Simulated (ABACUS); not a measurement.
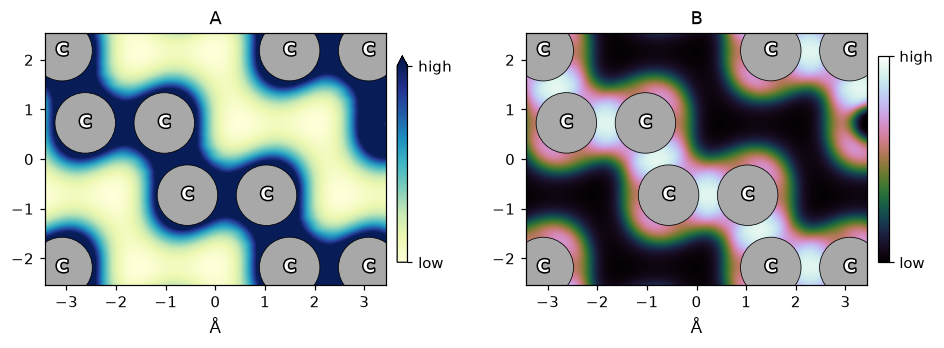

C: 2 fields on the (110) plane of the standardised cell, with unlabelled colour scales. Grey discs cover the atomic cores.

Space group C2/m (the symbol depends on the tolerance); changed on purpose from its base cell (atoms moved at random by about 0.05 A); not relaxed (largest force 1.7 eV/Å); computed pressure about 6 GPa in this cell.

Level of theory: Kohn-Sham DFT of a periodic cell, PBE, PseudoDojo NC SR 0.4.1 PBE standard in ABACUS.

```xyz
6
Lattice="1.7834 0.0000 -1.7834 -1.7834 1.7834 0.0000 3.5667 3.5667 3.5667" Properties=species:S:1:pos:R:3 pbc="T T T"
C     0.4610    0.4610    0.4610
C     2.2444    2.2444    0.4610
C     2.2443    4.0277    2.2444
C     1.3259    1.3187   -0.4538
C     1.3259    3.1020    1.3296
C     3.1093    4.8854    1.3296
```

> Which field does each panel show? The fields are: electron localisation function and valence pseudo-density.

Panel A: valence pseudo-density. Panel B: electron localisation function. From the grid: C–C (1.53 Å): the density is about 1.6 e/Å³ at the midpoint; the ELF peaks at about 0.95 between the atoms: a covalent bond. C–C (1.59 Å): ρ at the midpoint is about 1.4 e/Å³; the ELF peaks at about 0.95 between the atoms; a shared electron pair.

The PBE single point behind this (2 atoms in its input) took 12 s of wall time on 4 MPI ranks of AMD EPYC 7B13 (Zen 3). Launch command: `OMP_NUM_THREADS=1 mpirun -np 4 abacus > log`. The host was shared, so the time is rough.
